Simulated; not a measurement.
```
CELL_PARAMETERS angstrom
-4.64328 4.64328 -5.92776
-4.64328 -4.64328 5.92776
4.64328 4.64328 5.92776
ATOMIC_POSITIONS crystal
Ti 0.98839 0.49338 0.49480
Ti 0.00290 0.75349 0.75548
Ti 0.50007 0.00677 0.49304
Ti 0.50579 0.24637 0.76572
Ti 0.49951 0.52139 0.97793
Ti 0.50579 0.73985 0.25922
Ti 0.99553 0.99709 0.99823
Ti 0.00292 0.24721 0.24919
Ti 0.50084 0.37196 0.41495
Ti 0.48979 0.63385 0.61348
Ti 0.00563 0.87647 0.37822
Ti 0.00099 0.12486 0.62613
Ti 0.00096 0.37447 0.87591
Ti 0.00560 0.62719 0.12877
Ti 0.48979 0.87610 0.85578
Ti 0.50082 0.08574 0.12868
O 0.49739 0.58778 0.39930
O 0.99789 0.84790 0.14982
O 0.00161 0.10057 0.40175
O 0.00061 0.34966 0.65079
O 0.00159 0.59972 0.90090
O 0.50853 0.86001 0.64838
O 0.49739 0.09791 0.90940
O 0.79637 0.52478 0.52041
O 0.80708 0.77957 0.77463
O 0.30669 0.03120 0.52751
O 0.30781 0.27824 0.79019
O 0.30783 0.51749 0.02941
O 0.30669 0.77900 0.27531
O 0.80710 0.03229 0.02735
O 0.79637 0.27582 0.27144
O 0.50012 0.16081 0.33911
O 0.49914 0.40853 0.61599
O 0.00454 0.65604 0.34834
O 0.00101 0.90450 0.59623
O 0.99449 0.15111 0.84322
O 0.00102 0.40461 0.09635
O 0.50348 0.66032 0.84297
O 0.49914 0.88302 0.09048
O 0.20283 0.22719 0.22342
O 0.19466 0.47736 0.47084
O 0.69302 0.70976 0.22333
O 0.69459 0.97319 0.46737
O 0.69460 0.22706 0.72123
O 0.69303 0.46951 0.98311
O 0.19466 0.72367 0.71715
O 0.20282 0.97925 0.97549
```

Computed without spin polarisation.

Method: DFT PBE, scalar-relativistic, plane waves, PAW.

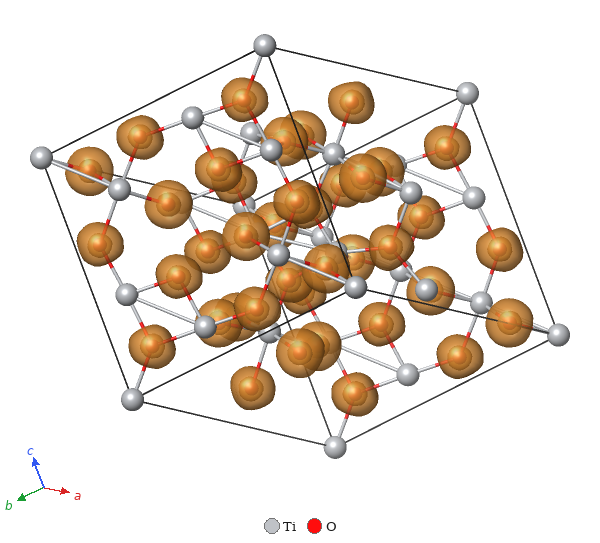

Ti₁₆O₃₁ (cell with a defect). Isosurface of the electron localisation function at 0.75 (orange), seen at an oblique angle. Only the valence region is drawn (cores and ρ < 0.01 e/Å³ removed). Sticks mark near contacts.

> What do the ELF domains correspond to?

The ELF exceeds this value in 31 regions wrapped around O (the valence shell of each), counted in one cell of 47 atoms. Regions shared between cells count once.

Values along some short contacts:
Ti–O (1.78 Å): the ELF peaks at about 0.80 in the valence shell of O, 0.5 Å from its nucleus, and is about 0.30 at the midpoint. Ti–Ti (2.83 Å): the ELF is about 0.10 at the midpoint: no localised pair shows between them.

Time and hardware: a run of the PBE relaxation behind this (47 atoms in its input) took 5 min (wall time) on 8 threads of Arm Neoverse V1, with a peak memory of 2.5 GiB. Command: `dft run input.yaml --threads 8 --pin off --max-ram 22528MiB --backend cpu --events-out ev --progress --plain --runs-dir out`. The host was shared, so the time is rough. The program was a development build.
